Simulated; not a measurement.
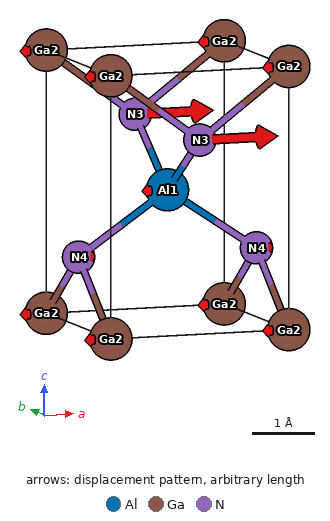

Normal modes of crystalline AlGaN2 relaxed at 22 GPa, at the zone centre. The optical levels lie at 251 (×2), 472, 633 (×2), 682, 752 (×2), 755 cm⁻¹. One mode is drawn. The red arrows give the relative displacements of the atoms. The picture is a ball-and-stick view of the cell of the calculation, seen slightly off an axis.

All numbers below come from DFT PBE, scalar-relativistic, plane waves, PAW. Settings: plane-wave cutoff 420 eV; k-point mesh 8 × 8 × 6; occupations fixed; target pressure 22 GPa; no spin polarisation.

Frequencies are those without the non-analytic (LO–TO) term.

> Which of these frequencies is the drawn mode's?

The level at 633 cm⁻¹. This is the E mode (doubly degenerate; one member of the set is drawn), optical level 3 of 6, counted from below, infrared- and Raman-active by symmetry. All motion is along a; it stretches the Ga–N bonds (1.91 Å); the kinetic energy is shared as N 86 %, Ga 10 %, Al 4 %. Its infrared intensity is 37 (D/Å)²/amu for the set.

Time and hardware: the PBE phonon run behind this took 1.7 min of wall time on one thread of Intel Xeon Platinum 8375C (Ice Lake), with a peak memory of 0.92 GiB. The host was shared, and the program was a development build.
